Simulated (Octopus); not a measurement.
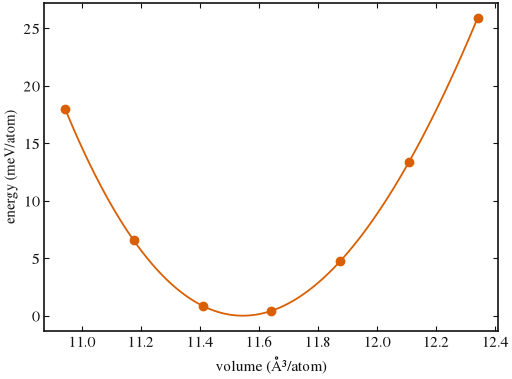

Plotted: energy against volume for BP, space group P6_3mc (No. 186).

Structure:
```cif
data_structure
_symmetry_space_group_name_H-M 'P 1'
_symmetry_Int_Tables_number 1
_cell_length_a 3.1883
_cell_length_b 3.1883
_cell_length_c 5.2901
_cell_angle_alpha 90.000
_cell_angle_beta 90.000
_cell_angle_gamma 120.000
_cell_volume 46.57
loop_
_atom_site_label
_atom_site_type_symbol
_atom_site_fract_x
_atom_site_fract_y
_atom_site_fract_z
_atom_site_occupancy
P1 P 0.33333 0.66667 0.37459 1
P2 P 0.66667 0.33333 0.87459 1
B1 B 0.33333 0.66667 0.00041 1
B2 B 0.66667 0.33333 0.50041 1
```

Computed with Octopus 16.4: DFT on a real-space grid with pseudopotentials, no spin polarisation; energies at scaled volumes of the given cell, shape and fractions fixed, counted from the fit's minimum, third-order Birch-Murnaghan fit. Level: PBEsol.

- k mesh: 10×10×5
- occupations: Fermi–Dirac
- smearing width: 0.05 eV
- potentials: pseudodojo_pbesol
- program settings: grid points 25,25,41

This calculation gives: equilibrium volume 11.55 Å³/atom and bulk modulus 169 GPa.

Now B is replaced by Al on all its sites, which gives AlP in the same structure. How do these quantities change?

The equilibrium volume rises from 11.55 to 20.45 Å³/atom (+77 %) and the bulk modulus falls from 169 to 83 GPa (−51 %).

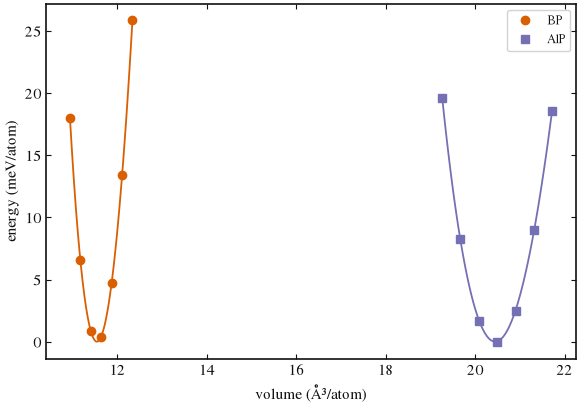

The two results together.

For both, limits of the calculation: the atomic fractions, and in a volume scan the shape, are frozen while scaling, which makes layered, chain and framework solids too stiff.

V0 and the bulk modulus come from third-order Birch–Murnaghan fits.

Run times: 16 timed runs behind this (PBEsol equation of state; inputs of 4 atoms) took 5 to 54 min of wall time each (median 7.2 min), on one thread of Arm Neoverse V1 or Intel Xeon Platinum 8259CL (Skylake/Cascade Lake). The hosts were shared with other jobs.
